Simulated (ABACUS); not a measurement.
## Run report: PbTe, geometry relaxation (part 1 of 2)

System: PbTe (Fm-3m, 2 atoms in the cell).
Method: Kohn-Sham DFT of a periodic cell, MS2, SG15 ONCV 1.2 PBE (ABACUS 3.10.1).

The structure derives from an entry of the Crystallography Open Database. The run did not end well.

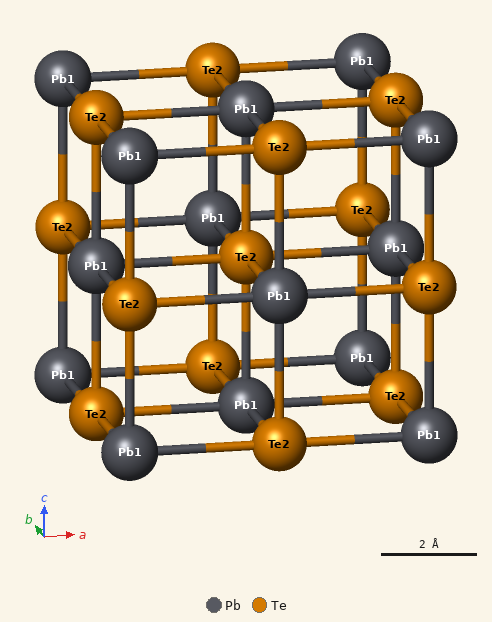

Fig. 1: The structure as given in the input (ball-and-stick view of the cell 4 times as large as that of the calculation, set on its symmetry axes, seen slightly off an axis; atoms are numbered from 1 in the order of the input). Near neighbours in the crystal (not all of them lie inside the picture): Pb has 6 Te at 3.23 Å; Te has 6 Pb at 3.23 Å.

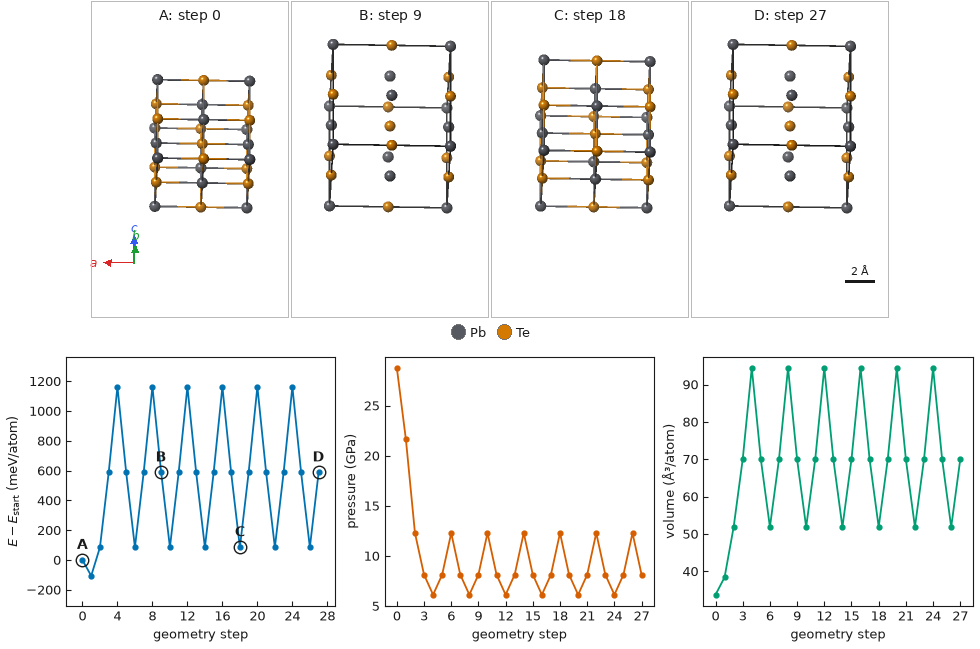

Fig. 2: Frames of the relaxation (ball-and-stick view of the cell 4 times as large as that of the calculation, set on its symmetry axes, seen at an oblique angle) above the curves, on which the letters mark them (steps are counted from 0).

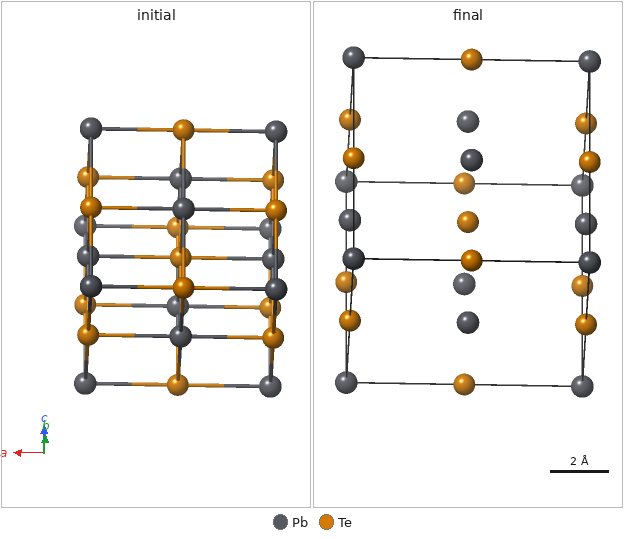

Fig. 3: Before (left) and after (right) the relaxation, at one scale (ball-and-stick view of the cell 4 times as large as that of the calculation, set on its symmetry axes, seen at an oblique angle). The run was cut off at its time limit before it had confirmed the relaxation, so the last structure need not be the relaxed one. Over 27 geometry steps the energy rises by 588 meV per atom. All forces vanish by symmetry, so only the cell relaxes. The pressure goes from 28.77 to 8.13 GPa. No atom moves by more than 0.005 Å relative to the cell. The volume changes by +107.5 %, with a = b = c 6.462 → 8.242 Å (+27.5 %). Distances before and after: Pb1–Te2 3.231 → 4.121 Å. The space group stays Fm-3m (No. 225). (Atoms are counted from 1 in the order of the input.)

The input and output of the run follow.

## Input
```python
"""Relaxation by an ASE optimiser with ABACUS as a small file-based calculator."""
import re
import subprocess
import numpy as np
from ase.calculators.calculator import Calculator, all_changes
from ase.filters import FrechetCellFilter
from ase.io import read
from ase.optimize import LBFGS
from ase.stress import full_3x3_to_voigt_6_stress
from ase.units import Bohr, GPa

atoms = read("TePb.xyz")
atoms = atoms[(-atoms.numbers).argsort(kind="stable")]  # ABACUS lists atoms element by element
pseudo = {'Pb': 'Pb_ONCV_PBE-1.2.upf', 'Te': 'Te_ONCV_PBE-1.2.upf'}
orbital = {}
magmoms = None
kmesh = [4, 4, 4]
params = {
    'suffix': 'TePb',
    'calculation': 'scf',
    'basis_type': 'pw',
    'pseudo_dir': './',
    'symmetry': 1,
    'dft_functional': 'MGGA_X_MS2+GGA_C_REGTPSS',
    'ecutwfc': 96,
    'pseudo_rcut': 10,
    'nspin': 1,
    'nbands': 19,
    'ks_solver': 'dav',
    'smearing_method': 'fd',
    'smearing_sigma': 0.00367493,
    'scf_thr': 1e-08,
    'scf_nmax': 100,
    'mixing_type': 'broyden',
    'mixing_beta': 0.7,
    'cal_force': 1,
    'cal_stress': 1,
    'mixing_tau': 1,
    'kpar': 4,
}


def write_input(atoms):
    symbols = atoms.get_chemical_symbols()
    elements = list(dict.fromkeys(symbols))
    lines = ["ATOMIC_SPECIES"] + [f"{e} {atoms.get_masses()[symbols.index(e)]:.4f} {pseudo[e]}" for e in elements]
    if orbital:
        lines += ["", "NUMERICAL_ORBITAL"] + [orbital[e] for e in elements]
    lines += ["", "LATTICE_CONSTANT", f"{1 / Bohr:.10f}", "", "LATTICE_VECTORS"]
    lines += [" ".join(f"{x:.10f}" for x in v) for v in atoms.cell]
    lines += ["", "ATOMIC_POSITIONS", "Direct"]
    for e in elements:
        lines += ["", e, "0.0", str(symbols.count(e))]
        for i, p in enumerate(atoms.get_scaled_positions(wrap=False)):
            if symbols[i] == e:
                mag = "" if magmoms is None else " mag " + " ".join(str(x) for x in (magmoms[i] if isinstance(magmoms[i], list) else [magmoms[i]]))
                lines.append(" ".join(f"{x:.10f}" for x in p) + " 1 1 1" + mag)
    open("STRU", "w").write("\n".join(lines) + "\n")
    open("KPT", "w").write("K_POINTS\n0\nGamma\n%d %d %d 0 0 0\n" % tuple(kmesh))
    open("INPUT", "w").write("INPUT_PARAMETERS\n" + "".join(f"{k:<20s}{v}\n" for k, v in params.items()))


class Abacus(Calculator):
    implemented_properties = ["energy", "free_energy", "forces", "stress"]

    def calculate(self, atoms=None, properties=("energy",), system_changes=all_changes):
        super().calculate(atoms, properties, system_changes)
        write_input(self.atoms)
        subprocess.run(['mpirun', '-np', '4', 'abacus'], check=True)
        log = open("OUT.TePb/running_scf.log").read()
        if "charge density convergence is achieved" not in log:
            raise RuntimeError("SCF not converged")
        rows = lambda title, n: np.array([l.split()[-3:] for l in log.split(title)[-1].split("\n")[2:2 + n]], float)
        energy = float(re.findall(r"FINAL_ETOT_IS (\S+)", log)[-1])
        stress = -rows("TOTAL-STRESS", 3) / 10 * GPa  # ABACUS prints kbar, compression positive
        self.results = dict(energy=energy, free_energy=energy, forces=rows("TOTAL-FORCE", len(self.atoms)), stress=full_3x3_to_voigt_6_stress(stress))


atoms.calc = Abacus()
opt = LBFGS(FrechetCellFilter(atoms), logfile="opt.log", trajectory="relax.traj")
print("optimiser converged:", opt.run(fmax=0.01, steps=60))
```

## File TePb.xyz
```
2
Lattice="0.0000000000 3.2310000000 3.2310000000 3.2310000000 0.0000000000 3.2310000000 3.2310000000 3.2310000000 0.0000000000" Properties=species:S:1:pos:R:3 pbc="T T T"
Pb     0.0000000000      0.0000000000      0.0000000000
Te     3.2310000000      3.2310000000      3.2310000000
```

## File INPUT
```
INPUT_PARAMETERS
suffix              TePb
calculation         scf
basis_type          pw
pseudo_dir          ./
symmetry            1
dft_functional      MGGA_X_MS2+GGA_C_REGTPSS
ecutwfc             96
pseudo_rcut         10
nspin               1
nbands              19
ks_solver           dav
smearing_method     fd
smearing_sigma      0.00367493
scf_thr             1e-08
scf_nmax            100
mixing_type         broyden
mixing_beta         0.7
cal_force           1
cal_stress          1
mixing_tau          1
kpar                4
```

## File STRU
```
ATOMIC_SPECIES
Pb 207.2000 Pb_ONCV_PBE-1.2.upf
Te 127.6000 Te_ONCV_PBE-1.2.upf

LATTICE_CONSTANT
1.8897261258

LATTICE_VECTORS
-0.0000000000 4.5542126467 4.5542126467
4.5542126467 0.0000000000 4.5542126467
4.5542126467 4.5542126467 -0.0000000000

ATOMIC_POSITIONS
Direct

Pb
0.0
1
0.0000000000 0.0000000000 0.0000000000 1 1 1

Te
0.0
1
0.5000000000 0.5000000000 0.5000000000 1 1 1
```

## File KPT
```
K_POINTS
0
Gamma
4 4 4 0 0 0
```

Command:
```bash
OMP_NUM_THREADS=1 python run_abacus.py > log
```

## What the program printed
```
ABACUS v3.10.1

               Atomic-orbital Based Ab-initio Computation at UStc

 ------------------------------------------------------------------------------------

 READING GENERAL INFORMATION
                           global_out_dir = OUT.TePb/
                           global_in_card = INPUT
                               pseudo_dir = ./
                              orbital_dir =
                                    DSIZE = 4
                                    GSIZE = 1

 READING UNITCELL INFORMATION
                                    ntype = 2
                  lattice constant (Bohr) = 1.88973
              lattice constant (Angstrom) = 1

 READING ATOM TYPE 1
                               atom label = Pb
                      L=0, number of zeta = 1
                      L=1, number of zeta = 1
                      L=2, number of zeta = 1
             number of atom for this type = 1

 READING ATOM TYPE 2
                               atom label = Te
                      L=0, number of zeta = 1
                      L=1, number of zeta = 1
                      L=2, number of zeta = 1
             number of atom for this type = 1

                        TOTAL ATOM NUMBER = 2
DIRECT COORDINATES
    atom                   x                   y                   z     mag                  vx                  vy                  vz
taud_Pb1            0.0000000000        0.0000000000        0.0000000000  0.0000        0.0000000000        0.0000000000        0.0000000000
taud_Te1            0.5000000000        0.5000000000        0.5000000000  0.0000        0.0000000000        0.0000000000        0.0000000000

                          Volume (Bohr^3) = 1274.87
                             Volume (A^3) = 188.916

 Lattice vectors: (Cartesian coordinate: in unit of a_0)
                   -0            +4.55421            +4.55421
             +4.55421                  +0            +4.55421
             +4.55421            +4.55421                  -0
 Reciprocal vectors: (Cartesian coordinate: in unit of 2 pi/a_0)
            -0.109788           +0.109788           +0.109788
            +0.109788           -0.109788           +0.109788
            +0.109788           +0.109788           -0.109788
 The esolver type has been set to : ksdft_pw

                PAO radial cut off (Bohr) = 10

 Read in pseudopotential file is Pb_ONCV_PBE-1.2.upf
                     pseudopotential type = NC
          exchange-correlation functional = PBE
                 nonlocal core correction = 0
                        valence electrons = 14
                                     lmax = 3
                           number of zeta = 0
                     number of projectors = 8
                           L of projector = 0
                           L of projector = 0
                           L of projector = 1
                           L of projector = 1
                           L of projector = 2
                           L of projector = 2
                           L of projector = 3
                           L of projector = 3
 XC functional updated to : MGGA_X_MS2+GGA_C_REGTPSS
          exchange-correlation functional = MGGA_X_MS2+GGA_C_REGTPSS
                PAO radial cut off (Bohr) = 10

 Read in pseudopotential file is Te_ONCV_PBE-1.2.upf
                     pseudopotential type = NC
          exchange-correlation functional = PBE
                 nonlocal core correction = 0
                        valence electrons = 16
                                     lmax = 2
                           number of zeta = 0
                     number of projectors = 6
                           L of projector = 0
                           L of projector = 0
                           L of projector = 1
                           L of projector = 1
                           L of projector = 2
                           L of projector = 2
 XC functional updated to : MGGA_X_MS2+GGA_C_REGTPSS
          exchange-correlation functional = MGGA_X_MS2+GGA_C_REGTPSS
     initial pseudo atomic orbital number = 0

 SETUP THE ELECTRONS NUMBER
            electron number of element Pb = 14
      total electron number of element Pb = 14
            electron number of element Te = 16
      total electron number of element Te = 16
            AUTOSET number of electrons:  = 30
                           occupied bands = 15
                                   NBANDS = 19
                                   NLOCAL = 18

%%%%%%%%%%%%%%%%%%%%%%%%%%%%%%%%%%%%%%%%%%%%%%%%%%%%%%%%%%%%%%%%%%%%%%%%%%%%%%%%%%%%%%%%%%%%%%%%%%%%%%%%%%
 Warning: the number of valence electrons in pseudopotential > 4 for Pb: [Xe] 4f14 5d10 6s2 6p2
 Warning: the number of valence electrons in pseudopotential > 6 for Te: [Kr] 4d10 5s2 5p4
 Pseudopotentials with additional electrons can yield (more) accurate outcomes, but may be less efficient.
 If you're confident that your chosen pseudopotential is appropriate, you can safely ignore this warning.
%%%%%%%%%%%%%%%%%%%%%%%%%%%%%%%%%%%%%%%%%%%%%%%%%%%%%%%%%%%%%%%%%%%%%%%%%%%%%%%%%%%%%%%%%%%%%%%%%%%%%%%%%%

 SETUP THE PLANE WAVE BASIS
 energy cutoff for charge/potential (unit:Ry) = 384
            fft grid for charge/potential = [ 75, 75, 75 ]
                        fft grid division = [ 1, 1, 1 ]
        big fft grid for charge/potential = [ 75, 75, 75 ]
                                     nbxx = 421875
                                     nrxx = 421875

 SETUP PLANE WAVES FOR CHARGE/POTENTIAL
                    number of plane waves = 161653
                         number of sticks = 3901

 PARALLEL PW FOR CHARGE/POTENTIAL
     PROC   COLUMNS(POT)             PW
        1           3901         161653
 --------------- sum -------------------
        1           3901         161653
                            number of |g| = 963
                                  max |g| = 34.7141
                                  min |g| = 0

----------- Double Check Mixing Parameters Begin ------------
mixing_type: broyden
mixing_beta: 0.7
mixing_gg0: 1
mixing_gg0_min: 0.1
mixing_ndim: 8
----------- Double Check Mixing Parameters End ------------

 LATTICE VECTORS: (CARTESIAN COORDINATE: IN UNIT OF A0)
                   -0            +4.55421            +4.55421
             +4.55421                  +0            +4.55421
             +4.55421            +4.55421                  -0
                       right hand lattice = 1
                                   NORM_A = 6.44063
                                   NORM_B = 6.44063
                                   NORM_C = 6.44063
                           ALPHA (DEGREE) = 60
                           BETA  (DEGREE) = 60
                           GAMMA (DEGREE) = 60

 The lattice vectors have been changed (STRU_SIMPLE.cif)

(for optimal symmetric configuration:)
                             BRAVAIS TYPE = 3
                     BRAVAIS LATTICE NAME = 03. Cubic F (face-centered)
                                    ibrav = 3
                                    IBRAV = 3
                                  BRAVAIS = FACE CENTERED CUBIC
                       LATTICE CONSTANT A = 9.10843
Original cell was already a primitive cell.
                        ROTATION MATRICES = 48
              PURE POINT GROUP OPERATIONS = 48
                   SPACE GROUP OPERATIONS = 48
                              POINT GROUP = O_h
               POINT GROUP IN SPACE GROUP = O_h

 SETUP K-POINTS
                                    nspin = 1
                   Input type of k points = Monkhorst-Pack(Gamma)
                                   nkstot = 64
                       right hand lattice = 1
(for reciprocal lattice: )
                             BRAVAIS TYPE = 2
                     BRAVAIS LATTICE NAME = 02. Cubic I (body-centered)
                                    ibrav = 2
                       right hand lattice = 1
(for k-lattice: )
                             BRAVAIS TYPE = 2
                     BRAVAIS LATTICE NAME = 02. Cubic I (body-centered)
                                    ibrav = 2
                       right hand lattice = 1
                        ROTATION MATRICES = 48
                               nkstot_ibz = 8
K-POINTS REDUCTION ACCORDING TO SYMMETRY
     IBZ    DIRECT_X    DIRECT_Y    DIRECT_Z  WEIGHT  ibz2bz
       1  0.00000000  0.00000000  0.00000000  0.0156       0
       2  0.25000000  0.25000000  0.25000000  0.1250       1
       3  0.50000000  0.50000000  0.50000000  0.0625       2
       4  0.25000000  0.25000000  0.00000000  0.0938       5
       5  0.50000000  0.50000000  0.25000000  0.3750       6
       6  0.50000000  0.25000000  0.25000000  0.1875       7
       7  0.50000000  0.50000000  0.00000000  0.0469      10
       8  0.50000000  0.25000000 -0.25000000  0.0938      27

                               nkstot now = 8
[... K-POINTS DIRECT COORDINATES: 8 rows ...]

           k-point number in this process = 2
       minimum distributed K point number = 2
[... stars of the k points ...]

[... K-POINTS CARTESIAN COORDINATES: 2 rows ...]

[... K-POINTS DIRECT COORDINATES: 2 rows ...]

 SETUP PLANE WAVES FOR WAVE FUNCTIONS
     energy cutoff for wavefunc (unit:Ry) = 96
              fft grid for wave functions = [ 75, 75, 75 ]
                    number of plane waves = 21187
                         number of sticks = 1015

 PARALLEL PW FOR WAVE FUNCTIONS
     PROC   COLUMNS(POT)             PW
        1           1015          21187
 --------------- sum -------------------
        1           1015          21187

 SETUP NONLOCAL PSEUDOPOTENTIALS IN PLANE WAVE BASIS
 Pb non-local projectors:
 projector 1 L=0
 projector 2 L=0
 projector 3 L=1
 projector 4 L=1
 projector 5 L=2
 projector 6 L=2
 projector 7 L=3
 projector 8 L=3
 Te non-local projectors:
 projector 1 L=0
 projector 2 L=0
 projector 3 L=1
 projector 4 L=1
 projector 5 L=2
 projector 6 L=2
      TOTAL NUMBER OF NONLOCAL PROJECTORS = 50

 Init Non-Local PseudoPotential table :
 Init Non-Local-Pseudopotential done.

                                     npwx = 20215

 -------------------------------------------
 SELF-CONSISTENT
 -------------------------------------------

                                 init_chg = atomic

 PW ALGORITHM --------------- ION=   1  ELEC=   1--------------------------------

 Density error is 0.588038980144
                          Error Threshold = 0.01
----------------------------------------------------------
     Energy           Rydberg                 eV
----------------------------------------------------------
 E_KohnSham     -283.6816676917      -3859.6870987502
 E_Harris       -284.5757309040      -3871.8514528089
 E_Fermi        0.0610493470         0.8306189780
----------------------------------------------------------

 PW ALGORITHM --------------- ION=   1  ELEC=   2--------------------------------

 Density error is 1.91575455591
                          Error Threshold = 0.00196012993381
```

The MS2 cell relaxation behind this (2 atoms in its input) was stopped at its time limit on 4 MPI ranks of AMD EPYC 9R45 (Zen 5).
